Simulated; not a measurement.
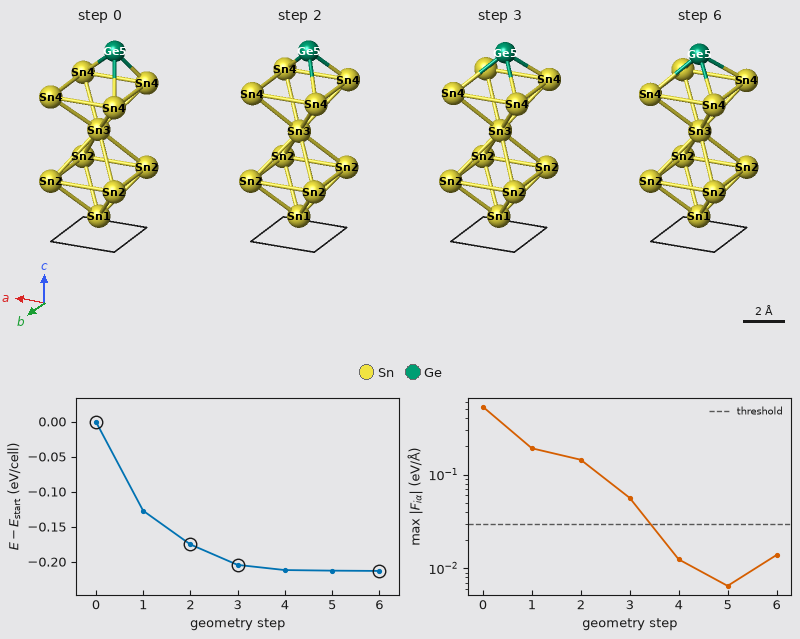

Frames of a constrained relaxation of a slab of composition Sn$_{4}$Ge (cut from the I4/mmm phase), marked on the history of the run. Style: ball-and-stick. Shown: the cell of the calculation, outlined in the plane, without the vacuum, from a free direction.

Case: Ge put at a hollow Sn-Sn-Sn site. The slab is the (1 1 0) face of Sn with Ge on it. 2 atoms are held fixed.

Theory: DFT PBEsol, scalar-relativistic, plane waves, PAW. Settings: plane-wave cutoff 420 eV; k-point mesh 9 × 9 × 1; occupations gaussian; smearing width 0.1 eV; no spin polarisation; dipole correction; atoms relaxed in a fixed cell; force threshold 0.03 eV/Å; at most 70 steps.

Question: What happens along the run?

Answer: The energy falls by 0.213 eV per cell of the calculation in 6 geometry steps. The largest force component left free by the constraints goes from 0.53 to 0.014 eV/Å. Ge5 moves most: 0.82 Å within the plane. Largest moves by element: Ge 0.82 Å, Sn 0.14 Å. The lattice vectors keep their values. Near-neighbour distances that change, for instance: Sn4–Ge5 3.916 → 3.146 Å, Sn4–Ge5 (another image) 2.603 → 3.074 Å, Sn4–Ge5 (another image) 3.141 → 2.913 Å, Sn3–Sn4 3.325 → 3.529 Å. Among the angles between lasting bonds that change: Sn4–Ge5–Sn4 93.5° → 103.5°, Sn4–Ge5–Sn4 72.2° → 69.5°. From step 0 to 2: Ge5 moves most (0.33 Å), energy −0.175 eV per cell of the calculation. From step 2 to 3: Ge5 moves most (0.19 Å), energy −29.2 meV per cell of the calculation. From step 3 to 6: Ge5 moves most (0.31 Å), energy −8.6 meV per cell of the calculation.

Limits of the set-up: the periodic images lie only 3.4 Å apart, so the values are limited by the cell's size.

Time and hardware: the PBEsol relaxation behind this (5 atoms in its input) took 4 min (wall time) on one thread of Arm Neoverse V1, with a peak memory of 0.63 GiB. Launch command: `dft run input.yaml --threads 1 --pin off --max-ram 2560MiB --backend cpu --events-out ev --progress --plain --runs-dir out`. The host was shared, and the program was a development build.
